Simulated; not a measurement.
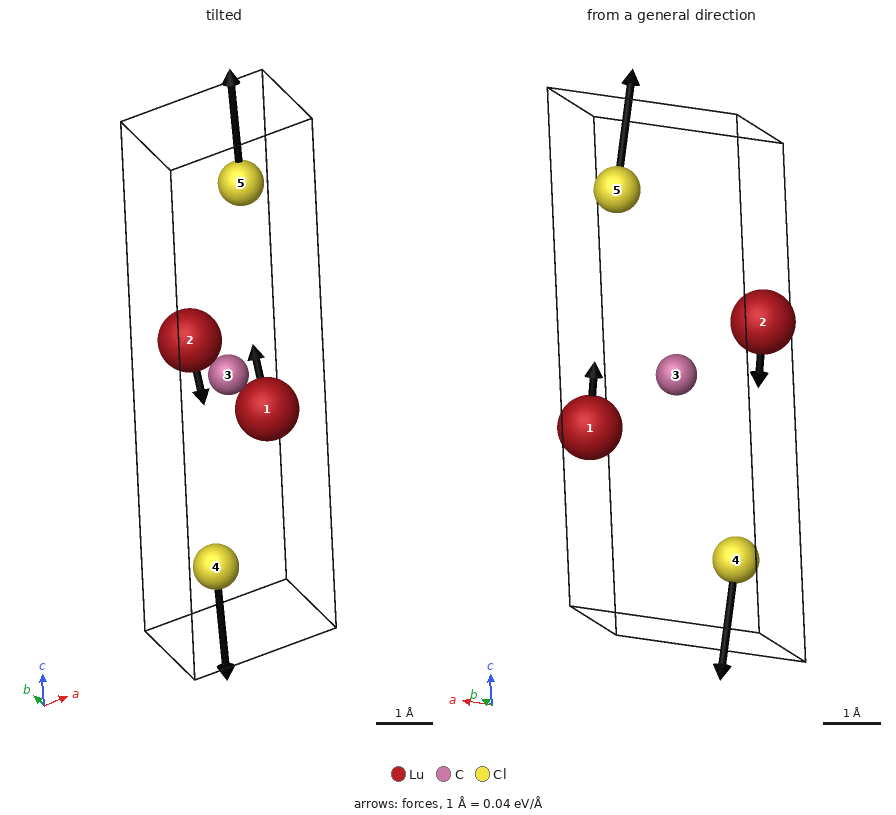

We look at a spheres-only model of the crystal slightly off an axis and from a general direction. Lines trace the edges of the cell (the run's own, in a reduced setting). The arrows are the computed forces on the atoms.

System: Lu2CCl2. All computed values are from the program, DFT, PBE, plane waves, PAW. Settings: a 420 eV plane-wave basis, k-points about 0.26 Å⁻¹ apart, Fermi-Dirac smearing of 0.02 eV, no spin polarisation.

**Would an optimiser stop at this geometry?**

No. The atoms still feel forces of up to about 0.073 eV/Å, above a usual threshold of 0.01 to 0.03 eV/Å.

**Which atom is furthest from force balance?**

Cl4 and Cl5, about 0.073 eV/Å.

The cell started as a structure listed in the Materials Project. The cell was then strained or its atoms displaced on purpose. It was run through an electronic-structure code as a DFT input.

Timing: the PBE single point behind this (5 atoms in its input) took 20 s on 4 threads of Arm Neoverse V1, with a peak memory of 0.9 GiB. The host was shared with other jobs. The program was a development build.
